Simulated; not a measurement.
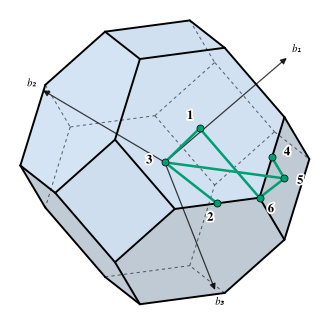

For NbN, the geometry relaxed (final pressure about 5 GPa) with DFT, PAW plane waves, r2scan: the first Brillouin zone of a face-centred cubic lattice (cF; extended symbol cF2) is drawn with its special points numbered. Geometry calculated from the standardised cell; symmetry tolerance 0.002 Å.

a = 4.390 Å, b = 4.390 Å, c = 4.390 Å, α = 90.00°, β = 90.00°, γ = 90.00°.

Labels and path follow the convention of Hinuma et al. (2017), as computed by seekpath; the arrows show the directions of the reciprocal primitive vectors b₁, b₂, b₃, in which coordinates are given.

Which special point is each number?

Answer.
```json
{"no.": "1", "label": "L", "coordinates": "(1/2, 1/2, 1/2)"}
{"no.": "2", "label": "K", "coordinates": "(3/8, 3/8, 3/4)"}
{"no.": "3", "label": "Γ", "coordinates": "(0, 0, 0)"}
{"no.": "4", "label": "U", "coordinates": "(5/8, 1/4, 5/8)"}
{"no.": "5", "label": "X", "coordinates": "(1/2, 0, 1/2)"}
{"no.": "6", "label": "W", "coordinates": "(1/2, 1/4, 3/4)"}
```

Cost: the run behind this (2 atoms in its input) took 19 s on 2 threads of Arm Neoverse V1. The command was `dft run input.yaml --threads 2 --pin off --max-ram 3584MiB --backend cpu --events-out ev --progress --plain --runs-dir out`. The host was shared with other jobs. The program was a development build.
